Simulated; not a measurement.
# Single-point calculation of Mg12NO12F3 (part 2 of 2)

The same run, continued: Mg12NO12F3 (slab, 28 atoms in the cell); DFT PBE+D3(BJ), scalar-relativistic, plane waves, PAW, no spin polarisation; cutoff 420 eV, 3×3×1 k-mesh, Gaussian smearing of 0.05 eV. The structure derives from an entry of the Crystallography Open Database. It belongs to a series of runs on one base structure; here: the whole at its places in the relaxed adsorbed structure.

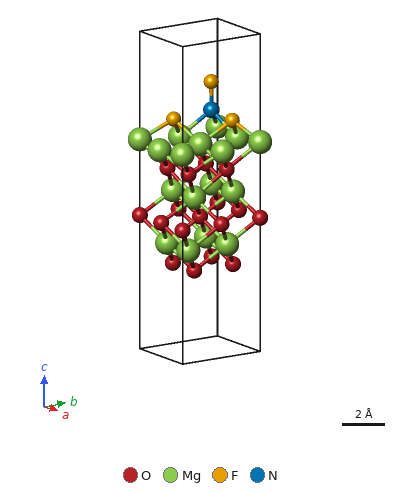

Fig. 1: The input geometry (ball-and-stick view of the cell of the calculation, with the vacuum cut short, seen slightly off an axis). An atom can appear more than once, as a periodic image.

Output, continued
```
  k-point 0: bands = ["-77.3181", "-76.8206", "-76.8114", "-76.5367", "-76.4977", "-76.4946", "-76.4633", "-76.3716", "-75.1806", "-75.1761", "-75.1756", "-75.1591", "-44.1457", "-44.0564", "-44.0502", "-43.6739", "-43.6375", "-43.5814", "-43.5718", "-43.5237", "-43.4977", "-43.3256", "-43.3090", "-43.2875", "-43.2742", "-43.2710", "-43.2649", "-43.2579", "-43.2574", "-43.2380", "-43.2285", "-43.2198", "-43.2086", "-43.1346", "-43.1291", "-43.1282", "-41.9805", "-41.9738", "-41.9732", "-41.9352", "-41.9286", "-41.9271", "-41.9266", "-41.9232", "-41.9226", "-41.9083", "-41.9074", "-41.9071", "-27.0026", "-26.3835", "-26.2150", "-21.2312", "-20.4351", "-20.3702", "-20.2372", "-20.1882", "-19.7273", "-19.6250", "-19.6155", "-18.2307", "-17.6559", "-17.6541", "-17.6517", "-15.1129", "-9.2728", "-9.0596", "-8.8168", "-8.8140", "-8.5300", "-8.2725", "-8.2534", "-7.9701", "-7.8812", "-7.8383", "-7.6719", "-7.4709", "-7.2320", "-7.2278", "-7.1454", "-7.1300", "-6.1138", "-6.0624", "-6.0338", "-5.7974", "-5.5770", "-5.5639", "-5.5510", "-5.5235", "-5.4921", "-5.4312", "-4.8619", "-4.8571", "-4.8134", "-4.7738", "-4.7697", "-4.3410", "-4.3002", "-4.2974", "-4.1657", "-4.1640", "-3.0166", "-2.6812", "-2.6641", "-2.6553", "-2.5787", "-2.5703", "-2.5692", "-2.5679", "-2.4854", "-2.0618", "-2.0616", "-0.6577", "1.5823", "2.5714", "3.3124", "3.6864", "4.1253", "4.4771", "4.4891", "4.8192", "5.4054", "5.4366", "5.5061", "5.6163", "5.7370", "5.8734", "6.0415", "6.3040", "6.4933", "6.7607", "6.8340", "7.0123", "7.2667", "7.6607", "8.0081", "8.1647", "8.2881"]
  k-point 1: bands = ["-77.3181", "-76.8204", "-76.8116", "-76.5367", "-76.4969", "-76.4953", "-76.4633", "-76.3716", "-75.1796", "-75.1766", "-75.1760", "-75.1592", "-44.1453", "-44.0556", "-44.0499", "-43.6681", "-43.6426", "-43.5813", "-43.5714", "-43.5195", "-43.5026", "-43.3265", "-43.3102", "-43.2769", "-43.2696", "-43.2681", "-43.2620", "-43.2597", "-43.2559", "-43.2474", "-43.2285", "-43.2233", "-43.2112", "-43.1368", "-43.1320", "-43.1293", "-41.9713", "-41.9640", "-41.9600", "-41.9367", "-41.9353", "-41.9326", "-41.9263", "-41.9258", "-41.9225", "-41.9206", "-41.9100", "-41.9087", "-27.0009", "-26.3446", "-26.2560", "-21.0322", "-20.5778", "-20.3101", "-20.2439", "-20.1997", "-19.8578", "-19.6807", "-19.6184", "-18.0961", "-17.8085", "-17.6554", "-17.6522", "-15.1189", "-9.2183", "-8.7327", "-8.5789", "-8.4606", "-8.3783", "-8.2290", "-7.8878", "-7.7935", "-7.6737", "-7.5771", "-7.4806", "-7.4147", "-7.3380", "-7.1922", "-7.1257", "-7.0409", "-6.4093", "-6.2175", "-6.1378", "-6.0176", "-5.9622", "-5.8760", "-5.5699", "-5.5464", "-5.5085", "-5.3721", "-5.3499", "-5.3113", "-5.2707", "-5.0099", "-4.9547", "-4.6775", "-4.3393", "-4.1082", "-4.0910", "-3.9140", "-2.9741", "-2.9721", "-2.8899", "-2.8024", "-2.7098", "-2.6873", "-2.6231", "-2.6122", "-2.5454", "-2.4482", "-2.1948", "0.0956", "2.1644", "3.0149", "3.5949", "4.1313", "4.4458", "4.6311", "4.8111", "4.9483", "5.3959", "5.6456", "5.7343", "5.8594", "6.2271", "6.4287", "6.5551", "6.6276", "6.7349", "6.7570", "6.8767", "7.0234", "7.1602", "7.3553", "7.6878", "7.7803", "7.9214"]
  k-point 2: bands = ["-77.3181", "-76.8204", "-76.8116", "-76.5367", "-76.4969", "-76.4953", "-76.4633", "-76.3716", "-75.1796", "-75.1767", "-75.1759", "-75.1592", "-44.1453", "-44.0556", "-44.0499", "-43.6680", "-43.6428", "-43.5797", "-43.5730", "-43.5192", "-43.5029", "-43.3264", "-43.3102", "-43.2768", "-43.2695", "-43.2682", "-43.2618", "-43.2597", "-43.2558", "-43.2473", "-43.2285", "-43.2233", "-43.2112", "-43.1368", "-43.1320", "-43.1292", "-41.9713", "-41.9641", "-41.9600", "-41.9367", "-41.9353", "-41.9326", "-41.9263", "-41.9258", "-41.9224", "-41.9206", "-41.9100", "-41.9087", "-27.0009", "-26.3445", "-26.2561", "-21.0323", "-20.5772", "-20.3119", "-20.2430", "-20.1993", "-19.8582", "-19.6799", "-19.6189", "-18.0961", "-17.8085", "-17.6553", "-17.6523", "-15.1189", "-9.2181", "-8.7331", "-8.5782", "-8.4634", "-8.3768", "-8.2270", "-7.8873", "-7.7938", "-7.6751", "-7.5763", "-7.4811", "-7.4151", "-7.3391", "-7.1919", "-7.1261", "-7.0400", "-6.4098", "-6.2161", "-6.1377", "-6.0177", "-5.9611", "-5.8765", "-5.5701", "-5.5461", "-5.5087", "-5.3729", "-5.3516", "-5.3104", "-5.2705", "-5.0095", "-4.9539", "-4.6776", "-4.3398", "-4.1081", "-4.0912", "-3.9141", "-2.9740", "-2.9721", "-2.8899", "-2.8023", "-2.7101", "-2.6861", "-2.6230", "-2.6123", "-2.5469", "-2.4482", "-2.1948", "0.0955", "2.1658", "3.0143", "3.5963", "4.1300", "4.4430", "4.6313", "4.8124", "4.9506", "5.3964", "5.6427", "5.7349", "5.8591", "6.2284", "6.4268", "6.5552", "6.6276", "6.7351", "6.7569", "6.8771", "7.0236", "7.1598", "7.3550", "7.6886", "7.7794", "7.9222"]
  k-point 4: bands = ["-77.3181", "-76.8206", "-76.8114", "-76.5367", "-76.4976", "-76.4946", "-76.4634", "-76.3716", "-75.1794", "-75.1772", "-75.1756", "-75.1592", "-44.1450", "-44.0559", "-44.0497", "-43.6743", "-43.6377", "-43.5806", "-43.5714", "-43.5230", "-43.4975", "-43.3273", "-43.3100", "-43.2844", "-43.2712", "-43.2650", "-43.2584", "-43.2571", "-43.2568", "-43.2367", "-43.2288", "-43.2271", "-43.2183", "-43.1386", "-43.1293", "-43.1293", "-41.9709", "-41.9646", "-41.9600", "-41.9366", "-41.9357", "-41.9325", "-41.9267", "-41.9257", "-41.9218", "-41.9203", "-41.9104", "-41.9088", "-26.9997", "-26.3843", "-26.2160", "-21.0342", "-20.5615", "-20.3593", "-20.2102", "-20.1977", "-19.8634", "-19.6704", "-19.6247", "-18.0961", "-17.8085", "-17.6540", "-17.6537", "-15.1295", "-9.2969", "-8.9241", "-8.5214", "-8.4240", "-8.3695", "-8.0731", "-7.8851", "-7.6174", "-7.5910", "-7.4806", "-7.4761", "-7.4429", "-7.3864", "-7.2551", "-7.1356", "-7.0714", "-6.4081", "-6.2936", "-6.1023", "-6.0127", "-6.0096", "-5.8632", "-5.5672", "-5.5388", "-5.5073", "-5.3647", "-5.3569", "-5.3437", "-5.2564", "-5.0108", "-4.9636", "-4.6751", "-4.3419", "-4.1074", "-4.0915", "-3.9134", "-2.9734", "-2.9732", "-2.8861", "-2.7756", "-2.7052", "-2.6875", "-2.6667", "-2.6125", "-2.6051", "-2.4481", "-2.1947", "-0.1196", "2.1064", "2.8147", "3.5497", "4.1809", "4.5710", "4.7079", "4.9592", "5.0565", "5.4379", "5.6755", "5.7814", "5.9654", "6.2972", "6.4772", "6.5224", "6.6874", "6.7496", "6.8263", "6.8966", "7.1502", "7.2191", "7.4031", "7.6313", "7.7007", "7.9042"]
```

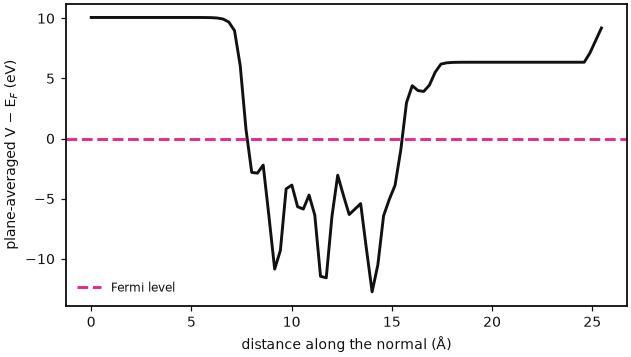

Fig. 2: Plane average of the electrostatic potential energy of an electron across the cell, from the Fermi level. The vacuum level lies 6.35 eV above the Fermi level on the upper side and 10.07 eV on the lower.

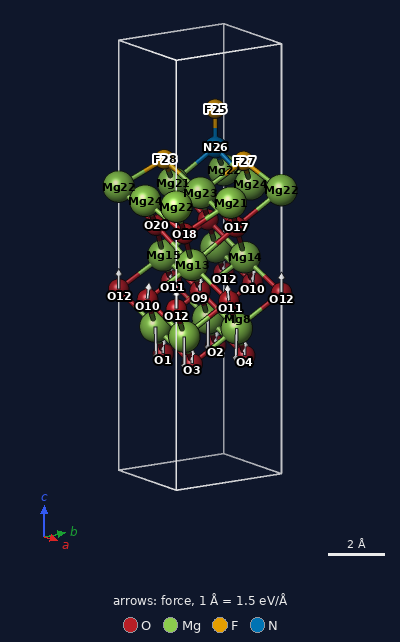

Fig. 3: Forces on the atoms as white arrows (ball-and-stick view of the cell of the calculation, with the vacuum cut short, seen slightly off an axis; atoms are numbered from 1 in the order of the input); the smallest are left out. The largest act on Mg7 (1.95 eV/Å); Mg5, Mg8 (1.94 eV/Å); Mg6 (1.91 eV/Å); O12 (1.17 eV/Å), among others. The geometry is not a stationary point of this energy.

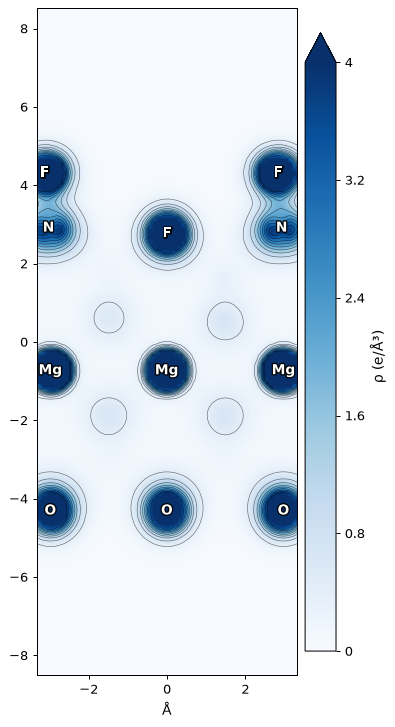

Fig. 4: Valence charge density (pseudo) on the (100) plane of the calculation cell, a cut from vacuum to vacuum. N–F (1.41 Å): ρ at the midpoint is about 2 e/Å³. The density dies away to nearly zero in the vacuum. The fields are those of the smooth PAW valence density.

The run was set up as follows.

The input
```yaml
crystal:
  lattice:
    - [5.9506164682, 0.0, 0.0]
    - [-2.9753082341, 5.1533850297, 0.0]
    - [0.0, 0.0, 25.7430225009]
  atoms:
    - { symbol: O, position: [0.1666666667, 0.3333333333, 0.3107638196] }
    - { symbol: O, position: [0.1666666667, 0.8333333333, 0.3107638196] }
    - { symbol: O, position: [0.6666666667, 0.3333333333, 0.3107638196] }
    - { symbol: O, position: [0.6666666667, 0.8333333333, 0.3107638196] }
    - { symbol: Mg, position: [0.3333333333, 0.1666666667, 0.3579480421] }
    - { symbol: Mg, position: [0.3333333333, 0.6666666667, 0.3579480421] }
    - { symbol: Mg, position: [0.8333333333, 0.1666666667, 0.3579480421] }
    - { symbol: Mg, position: [0.8333333333, 0.6666666667, 0.3579480421] }
    - { symbol: O, position: [0.5, 0.5, 0.4051322645] }
    - { symbol: O, position: [0.5, 0.0, 0.4051322645] }
    - { symbol: O, position: [0.0, 0.5, 0.4051322645] }
    - { symbol: O, position: [0.0, 0.0, 0.4051322645] }
    - { symbol: Mg, position: [0.6665256718, 0.3333724877, 0.4505543593] }
    - { symbol: Mg, position: [0.6670831144, 0.8333093304, 0.449766803] }
    - { symbol: Mg, position: [0.1666620762, 0.3327289507, 0.4497734001] }
    - { symbol: Mg, position: [0.1662254292, 0.8335803039, 0.4498882691] }
    - { symbol: O, position: [0.8300486168, 0.6614438186, 0.5012464943] }
    - { symbol: O, position: [0.8299740889, 0.1697324515, 0.5032847729] }
    - { symbol: O, position: [0.3333065234, 0.6664529541, 0.4974124673] }
    - { symbol: O, position: [0.338573649, 0.1700570185, 0.5012644176] }
    - { symbol: Mg, position: [0.0162152834, 0.507229053, 0.5443586086] }
    - { symbol: Mg, position: [0.0010228615, -0.0010946229, 0.5501410868] }
    - { symbol: Mg, position: [0.4927691085, 0.5077986206, 0.5434219308] }
    - { symbol: Mg, position: [0.491552424, -0.0164009164, 0.5443382824] }
    - { symbol: F, position: [0.1825891544, 0.8187833988, 0.6458708113] }
    - { symbol: "N", position: [0.1699216411, 0.8276994954, 0.5912519873] }
    - { symbol: F, position: [0.6605642761, 0.8260278242, 0.5857642522] }
    - { symbol: F, position: [0.1751287924, 0.3390788342, 0.5857118025] }
basis:
  ecutwfc: 420
kpoints:
  mp_grid: { grid: [3, 3, 1] }
hamiltonian:
  xc: pbe
  dispersion: d3bj
scf:
  occupations: { method: gaussian, width: 0.05 }
output:
  forces: true
  eigenvalues: true
  write_density: true
  volumetric_format: npy
efield:
  axis: 3
  dipole_correction: true
  ramp_width: 0.04
```

Run as:
```bash
dft run input.yaml --threads 4 --pin off --max-ram 10240MiB --backend cpu --events-out ev --progress --plain --runs-dir out
```

Key numbers

| quantity | value |
| --- | --- |
| outcome | converged |
| electrons treated | 218 |
| free energy | −32726.6027 eV |
| work function, top face | 6.35 eV |
| work function, bottom face | 10.07 eV |
| Fermi energy | −2.524 eV |
| gap on the k-point mesh | none (metallic) |
| work function (upper face) | 6.35 eV |
| largest force (length of the vector) | 1.953 eV/Å |
| hardware | 4 threads of Intel Xeon (Granite Rapids), 32 GiB of memory available, shared host |
| wall time | 20 s (CPU time 73 s) |
| peak memory | 2.1 GiB |
